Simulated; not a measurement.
```cif
data_structure
_symmetry_space_group_name_H-M 'P 1'
_symmetry_Int_Tables_number 1
_cell_length_a 3.3602
_cell_length_b 3.3602
_cell_length_c 3.3602
_cell_angle_alpha 90.000
_cell_angle_beta 90.000
_cell_angle_gamma 90.000
_cell_volume 37.94
loop_
_atom_site_label
_atom_site_type_symbol
_atom_site_fract_x
_atom_site_fract_y
_atom_site_fract_z
_atom_site_occupancy
Tl1 Tl 0.00000 0.00000 0.00000 1
Br1 Br 0.50000 0.50000 0.50000 1
```

Space group Pm-3m; computed pressure about 40 GPa in this cell.

Theory: DFT PBEsol, scalar-relativistic, plane waves, PAW.

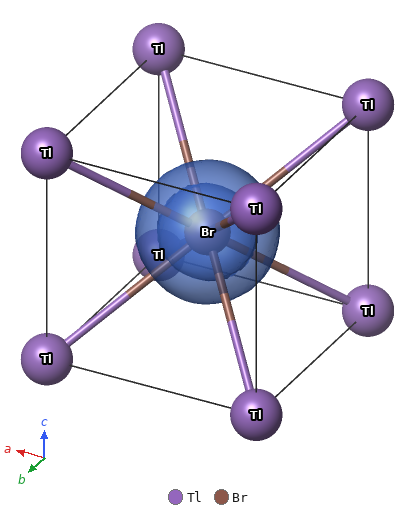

TlBr. Isosurface of the electron localisation function at 0.8 (blue), seen at an oblique angle. Only the valence region is drawn (cores and ρ < 0.01 e/Å³ removed). Sticks mark near contacts.

Q: Describe the localisation domains.

A: The surface consists of one region wrapped around Br (its valence shell), counted in one cell of 2 atoms. Any copies at cell faces, edges or corners count once.

Values along the shortest contacts:
Tl–Br (2.91 Å): the ELF is about 0.20 at the midpoint: no shared electron pair shows on this line.

Timing: the PBEsol cell relaxation behind this (2 atoms in its input) took 28 s (wall time) on one thread (processor not recorded). Command: `dft run input.yaml --threads 1 --pin off --max-ram 1228MiB --backend cpu --events-out ev --progress --plain --runs-dir out`. The program was a development build.
